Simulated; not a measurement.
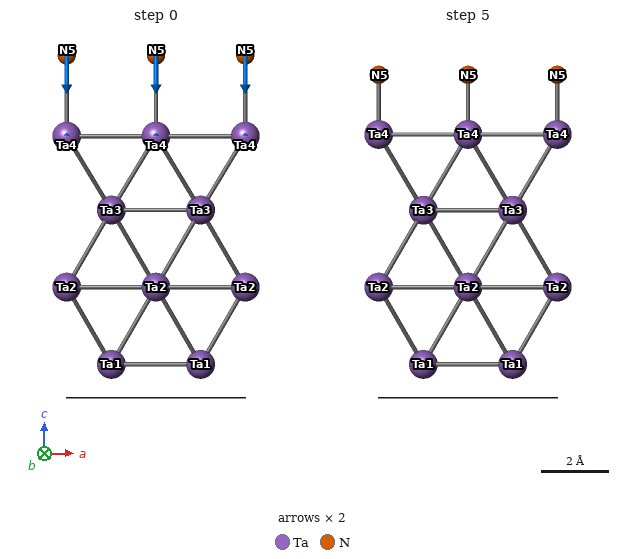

The structure of a slab of composition Ta4N (cut from the Im-3m phase) before (left) and after (right) a constrained relaxation, at one scale. The blue arrows give the displacements, magnified 2 times.

A ball-and-stick model of the 2 × 2 repeat of the cell, outlined in the plane, without the vacuum, seen along the b axis.

Case: N put at a top Ta site. The slab is the (1 1 0) face of Ta with N on it. 2 atoms are held fixed.

Level of theory: DFT PBEsol, scalar-relativistic, plane waves, PAW.

The input:
```yaml
crystal:
  lattice:
    - [2.8410132459, 0.0, 0.0]
    - [-0.9470044153, 2.6785329755, 0.0]
    - [0.0, 0.0, 25.9590328048]
  atoms:
    - { symbol: Ta, position: [0.5, 0.5, 0.3274390099] }
    - { symbol: Ta, position: [0.0, 0.0, 0.416798179] }
    - { symbol: Ta, position: [0.5, 0.5, 0.50584702] }
    - { symbol: Ta, position: [0.0, 0.0, 0.5912936046] }
    - { symbol: "N", position: [0.0, 0.0, 0.6845174168] }
basis:
  ecutwfc: 420
kpoints:
  mp_grid: { grid: [11, 11, 1] }
hamiltonian:
  xc: pbesol
scf:
  occupations: { method: gaussian, width: 0.1 }
output:
  forces: true
  eigenvalues: true
  write_density: true
  write_potential: true
  elf: true
  volumetric_format: npy
relax:
  adjacent_minimum: "off"
  f_tol: 0.03
  max_steps: 70
  constraints: [{ sites: [0, 1] }]
efield:
  axis: 3
  dipole_correction: true
  ramp_width: 0.04
```

Command:
```bash
dft run input.yaml --threads 2 --pin off --max-ram 5120MiB --backend cpu --events-out ev --progress --plain --runs-dir out
```

Question: What changed between the two?

Answer: The energy falls by 2.020 eV per cell of the calculation in 5 geometry steps. The largest force component left free by the constraints goes from 4.4 to 0.01 eV/Å. The largest move is that of N5, 0.58 Å along the normal (−c). Largest moves by element: N 0.58 Å, Ta 0.05 Å. The cell stays as it was. Some distances before and after: Ta4–N5 2.420 → 1.789 Å, Ta3–Ta4 2.759 → 2.803 Å, Ta3–Ta4 (another image) 3.210 → 3.248 Å.

Limits of the set-up: the cell has an odd number of electrons but was run without spin polarisation; the periodic images lie only 2.8 Å apart, so the values are limited by the cell's size.

The PBEsol relaxation behind this (5 atoms in its input) took 64 s of wall time on 2 threads of Intel Xeon Platinum 8488C (Sapphire Rapids), with a peak memory of 0.56 GiB. The host was shared with other jobs. The program was a development build.
